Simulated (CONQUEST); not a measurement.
## Energy of Cu along an even scaling of the cell

System: Cu (2 atoms in the cell).
Method: Kohn-Sham DFT of a periodic cell, PBE, PseudoDojo NC PBE, no spin polarisation (CONQUEST 1.3).

The 7 runs differ only in the geometry, by an even scaling of the cell at fixed fractional positions. The structure derives from an entry of the Crystallography Open Database.

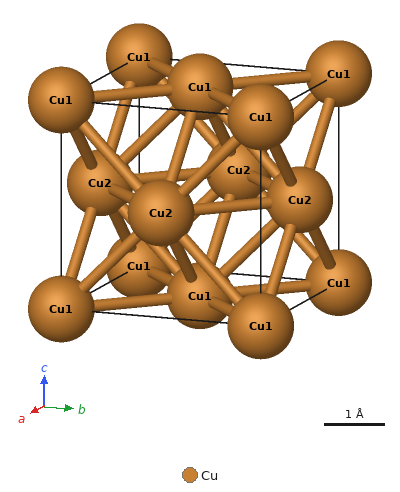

Figure 1. The structure of run 4 (ball-and-stick view of the cell 2 times as large as that of the calculation, set on its symmetry axes, seen slightly off an axis; atoms are numbered from 1 in the order of the input).

### Input of run 4
```
IO.Title Cu
IO.Coordinates coords.dat
IO.FractionalAtomicCoords T
IO.Iprint 2
IO.Iprint_init 1
General.NumberOfSpecies 1
General.PseudopotentialType hamann
AtomMove.TypeOfRun static
AtomMove.FullStress T
Grid.PointsAlongX 32
Grid.PointsAlongY 32
Grid.PointsAlongZ 40
DM.SolutionMethod diagon
Diag.MPMesh T
Diag.GammaCentred T
Diag.MPMeshX 10
Diag.MPMeshY 10
Diag.MPMeshZ 7
Diag.kT 0.00183747
minE.SCTolerance 1e-6
SC.MaxIters 100
IO.AtomChargeOutput T
%block ChemicalSpeciesLabel
1 63.550 Cu
%endblock
```

Command:
```bash
Conquest
```

Lattice vectors (Å) and fractional positions of run 4:
```
   2.556191    0.000000    0.000000
   0.000000    2.556191    0.000000
   0.000000    0.000000    3.615000
Cu  0.000000  0.000000  0.000000
Cu  0.500000  0.500000  0.500000
```

Run 3 has the same physical settings and fractional positions; its lattice vectors (Å) are:
```
   2.539035    0.000000    0.000000
   0.000000    2.539035    0.000000
   0.000000    0.000000    3.590738
```

### Results, with one run withheld

| run | volume per atom (Å³) | free energy per atom, from the lowest run given (meV) | pressure (GPa) |
| --- | --- | --- | --- |
| 1 | 11.102 | 34.12 | 13.35 |
| 2 | 11.338 | 17.90 | 8.99 |
| 3 | 11.574 | ? | ? |
| 4 | 11.810 | 0.74 | 2.06 |
| 5 | 12.047 | 0.00 | −0.77 |
| 6 | 12.283 | 2.42 | −2.81 |
| 7 | 12.519 | 8.14 | −5.21 |

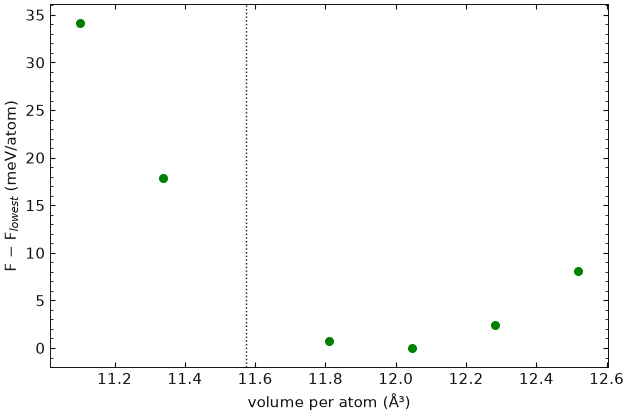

Figure 2. Free energy per atom of the runs given; the dotted line marks run 3.

Fit the runs given and predict run 3.

A cubic polynomial in V^(−2/3) (the Birch–Murnaghan form), fitted to the 6 runs given, misses them by at most 0.38 meV per atom. With x = V^(−2/3) − 0.19259 Å⁻², it reads F = 0.82094 + 1188.7 x + 3.2402e+05 x² + 1.5089e+06 x³ (meV per atom). At run 3 it gives 6.87 meV per atom, and the run itself gives 6.72. The slope of the fit gives a pressure −dF/dV of 5.54 GPa there, and the run prints 6.09 GPa. The two needn't agree exactly: the fit is approximate, and the printed stress carries an error of its own. The fit has its minimum at 12.005 Å³ per atom, where V d²F/dV² gives 136 GPa: the bulk modulus at this level, since symmetry fixes the shape and the positions.

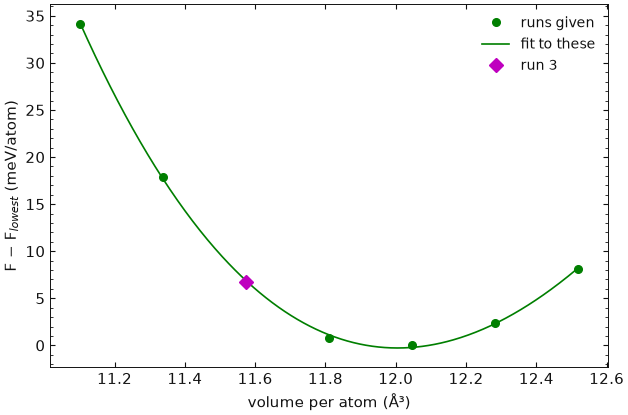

Figure 3. The fit and the withheld run.

### Some lines of the output (run 3)
```
[...]
          DFT Total Energy                 :      -379.117489207187930 Ha
          Free Energy (E-TS)               :      -379.195504622936994 Ha
          DFT Total Energy                 :      -379.193214077382834 Ha
          Free Energy (E-TS)               :      -379.194566052693460 Ha
          DFT Total Energy                 :      -379.194235879349947 Ha
          Free Energy (E-TS)               :      -379.194547858737906 Ha
          DFT Total Energy                 :      -379.194237793464254 Ha
          Free Energy (E-TS)               :      -379.194546847006734 Ha
          DFT Total Energy                 :      -379.194238945626012 Ha
          Free Energy (E-TS)               :      -379.194546958232991 Ha
          DFT Total Energy                 :      -379.194239058370954 Ha
      | Free Energy as E-TS      =      -379.194546958232991 Ha
      |* DFT total energy        =      -379.194239058370954 Ha
    force: Average pressure:      6.08661893 GPa
```

Notes: Points of doubt noted for this run: small atomic basis. With a small basis of atomic orbitals these values can differ much from converged plane-wave results.

Time and hardware: 7 timed runs behind this (PBE equation of state) needed 65 to 86 s of wall time each (median 79 s), on one thread of Intel Xeon Platinum 8259CL (Skylake/Cascade Lake). The hosts were shared with other jobs.
